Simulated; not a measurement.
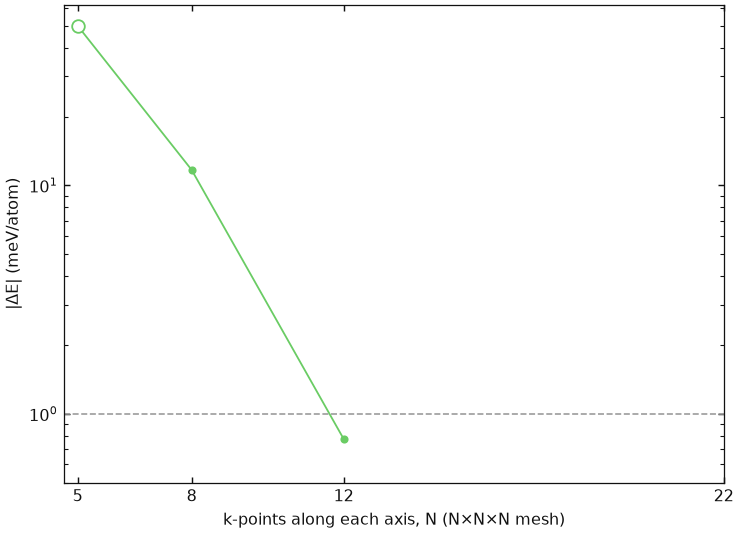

Scan of the k-point mesh.
Hf (Fm-3m, 1 atom in the cell); DFT, PBE, all-electron LAPW, scalar-relativistic; cutoff 246.33 eV, Fermi–Dirac smearing of 0.03 eV.
ΔE is the free energy less its value at the densest setting, 22×22×22.
Dashed lines or grey bands mark the tolerance: 1 meV/atom.
On logarithmic panels, open markers lie below the reference value and filled ones above.

Question: What is enough for the free energy to 1 meV/atom?

Answer: The free energy is within 1 meV/atom of the densest setting's value from 12×12×12 on. That rests on a single mesh and may be a chance crossing. It is off by 50 meV/atom at 5×5×5 and 12 meV/atom at 8×8×8.

Cost: 4 timed runs behind this took 2 to 40 s of wall time each, on one thread (processor not recorded). The program was a development build.
